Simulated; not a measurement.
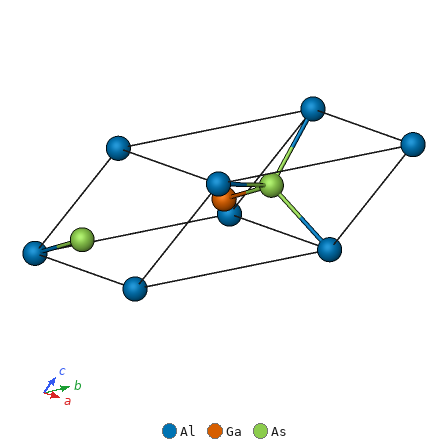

System: AlGaAs₂, space group R3m (No. 160). The picture shows the cell.

The given structure:
```
CELL_PARAMETERS angstrom
2.00566 1.15797 6.54588
-2.00566 1.15797 6.54588
0.00000 -2.31594 6.54588
ATOMIC_POSITIONS crystal
Al 0.99976 0.99976 0.99976
Ga 0.50013 0.50013 0.50013
As 0.12484 0.12484 0.12484
As 0.62527 0.62527 0.62527
```

Calculation: one atom of a crystal moved along a line, all else fixed, by plane-wave density functional theory with PAW datasets, free energies less that of the undisturbed cell; scalar-relativistic. Level: PBEsol, no spin polarisation.

```csv
setting,value
wave cutoff,420 eV
k mesh,12×12×12
occupations,Gaussian
smearing width,0.05 eV
k shift,"(0, 0, 0) (mesh steps)"
start,as given
moved atom,1
direction,"(0, -0.9442, -0.3295) (Cartesian unit vector)"
```

What does the calculation give for the energy change against displacement? The displacement takes the values −0.3000, −0.2250, −0.1500, −0.0750, 0.0000, 0.0750, 0.1500, 0.2250, 0.2625, 0.3000 Å.

The energy rises on both sides of the starting structure, which is therefore the lowest of these points. The energy change is 0.3082 eV/cell at displacement −0.3000 Å and 0.5767 eV/cell at 0.3000 Å; the lowest computed point is at displacement 0.0000 Å (0.0000 eV/cell), in a single well. The harmonic force constant k (E = k x²/2 near the start) is 9.42 eV/Å².

```csv
displacement (Å),energy change (eV/cell)
-0.3000,0.3082
-0.2250,0.1887
-0.1500,0.0911
-0.0750,0.0248
0.0000,0.0000
0.0750,0.0284
0.1500,0.1231
0.2250,0.2997
0.2625,0.4243
0.3000,0.5767
```

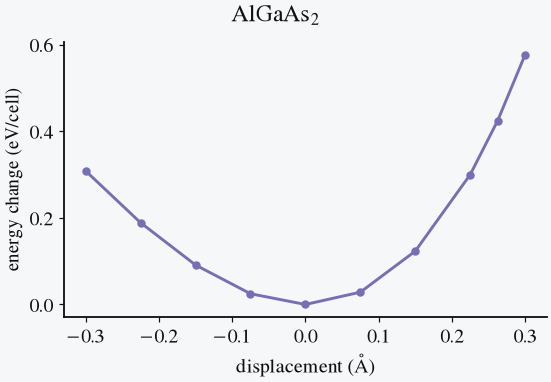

Note: reference crystal is not relaxed.

Cost: 10 of the runs behind this (PBEsol single point; inputs of 4 atoms) took 41 to 82 s of wall time each (median 54 s), on 1 to 2 threads of Arm Neoverse V1 or Intel Xeon Platinum 8488C (Sapphire Rapids). Launch command of the longest: `dft run input.yaml --threads 2 --pin off --max-ram 5120MiB --backend cpu --events-out ev --progress --plain --runs-dir out`. The hosts were shared with other jobs. The program was a development build.
